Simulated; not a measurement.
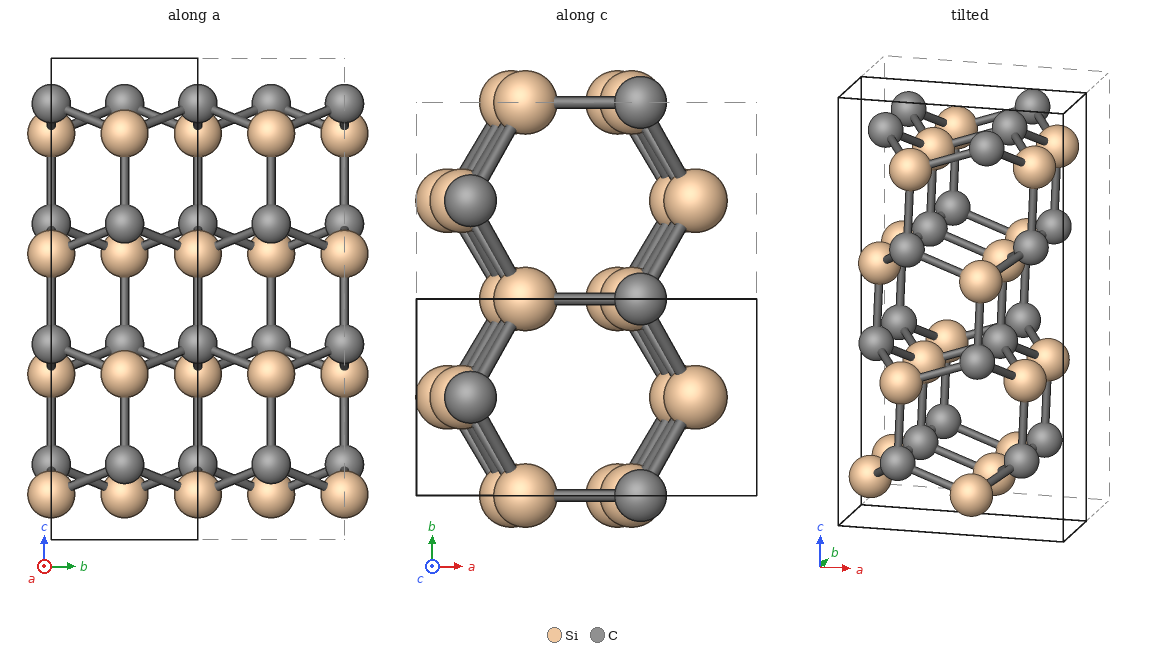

Shown here is a ball-and-stick view of the crystal, taken along the a axis, along the c axis and slightly off an axis. The picture spans 1×2×1 cells, one conventional unit cell being drawn with solid lines.

In words:

- Chemical formula SiC.
- The structure has Cm (No. 8) symmetry and a base-centred monoclinic lattice.
- In the cell are 8 Si, 8 C, which makes 8 formula units.
- Si is surrounded by four C in a distorted tetrahedral arrangement. The C atoms are each bonded to four Si in a distorted tetrahedral arrangement.
- The bonds build a three-dimensional framework.

Provenance: a structure as deposited in the Crystallography Open Database. The cell was then strained or its atoms displaced on purpose. An electronic-structure calculation with the program was run on it.

At this level of theory the run's own cell isn't at rest (force components up to 1.1 eV/Å), so its distances can differ from those at equilibrium, the more so the softer the solid.

The PBE single point behind this (8 atoms in its input) took 3.7 s on 2 threads of Intel Xeon 6975P-C (Granite Rapids), with a peak memory of 0.46 GiB. The host was shared, and the program was a development build.
